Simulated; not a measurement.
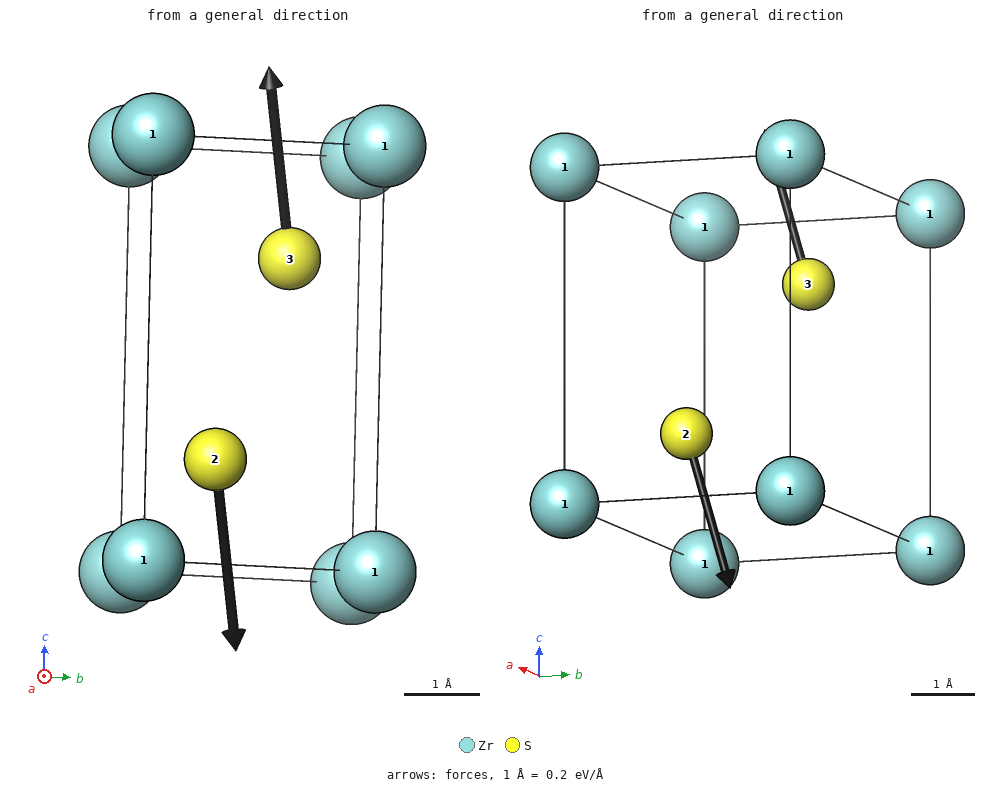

View from two general directions, drawn as a spheres-only model. The frame is the cell (the run's own, in a reduced setting); atoms at its boundary are shown with their periodic copies. The arrows are the computed forces on the atoms.

System: ZrS₂. Setup: unnamed code, DFT PBE+D3(BJ), scalar-relativistic, plane waves, PAW; an energy cutoff of 420 eV, k-points about 0.18 Å⁻¹ apart, Gaussian smearing of 0.05 eV, no spin polarisation.

### Are the atoms in equilibrium?

No. The atoms still feel forces of up to about 0.45 eV/Å, far above a usual threshold of 0.01 to 0.03 eV/Å.

### Find the atom with the largest force.

S2 and S3, about 0.45 eV/Å.

The cell started as a structure as deposited in the Crystallography Open Database. The cell was then strained or its atoms displaced on purpose. The program was used for an electronic-structure calculation on it.

Time and hardware: the PBE+D3(BJ) single point behind this (3 atoms in its input) took 27 s (wall time) on one thread of AMD EPYC 7R43 (Zen 3), with a peak memory of 0.53 GiB. The host was shared, so the time is rough. The program was a development build.
